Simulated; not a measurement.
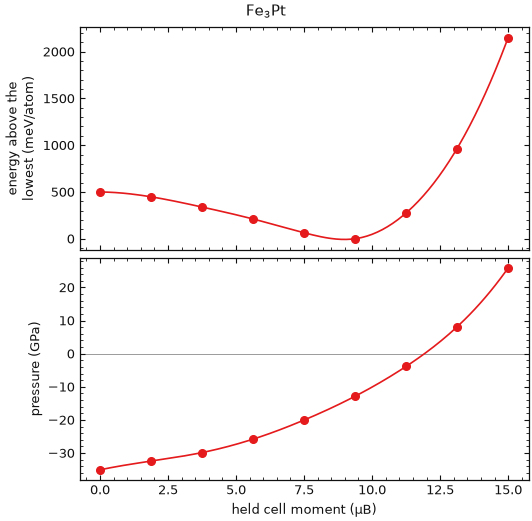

**Figure.** Energy above the lowest and pressure against held cell moment for Fe₃Pt, space group Pm-3m (No. 221).

The energy above the lowest is 500 meV/atom at held cell moment 0.00 μB and 2151 meV/atom at 15.00 μB; the lowest computed point is at held cell moment 9.38 μB (0 meV/atom). The pressure rises from −35.1 GPa at held cell moment 0.00 μB to 25.9 GPa at 15.00 μB, and changes sign near 11.9 μB.

Computed with an electronic-structure code: fixed-spin-moment curve at fixed atoms: the total collinear moment of the cell is held, energies count from the lowest point of the curve, pressure is positive in compression; plane-wave DFT of a periodic cell. Level: PBE, collinear spin.

- cell charge: 0 e
- exact exchange fraction: 0
- potentials: PAW default
- wave cutoff: 420 eV
- k mesh: 12x12x12
- k shift: none
- occupation rule: Gaussian
- occupation width: 0.1 eV

Cell as given: a = 3.870 Å, b = 3.870 Å, c = 3.870 Å, α = 90.00°, β = 90.00°, γ = 90.00°; 4 atoms.

Keep in mind: one run started without moments.

Input of one of the runs behind the figure:
```
crystal:
  lattice:
    - [3.87, 0.0, 0.0]
    - [0.0, 3.87, 0.0]
    - [0.0, 0.0, 3.87]
  atoms:
    - { symbol: Fe, position: [0.0, 0.5, 0.5] }
    - { symbol: Fe, position: [0.5, 0.0, 0.5] }
    - { symbol: Fe, position: [0.5, 0.5, 0.0] }
    - { symbol: Pt, position: [0.0, 0.0, 0.0] }
basis:
  ecutwfc: 420
kpoints:
  mp_grid: { grid: [12, 12, 12] }
hamiltonian:
  xc: pbe
scf:
  occupations: { method: gaussian, width: 0.1 }
  lower_state_search: "off"
output:
  forces: true
  stress: true
  eigenvalues: true
magnetization:
  spin_polarized: true
  initial_magnetization: 7.5
  spin_locking: { lock_magnetization: hard }
```

Time and hardware: 9 timed runs behind this (PBE single point; inputs of 4 atoms) took 8.4 to 21 s of wall time each (median 16 s), on 2 threads (processor not recorded). The program was a development build.
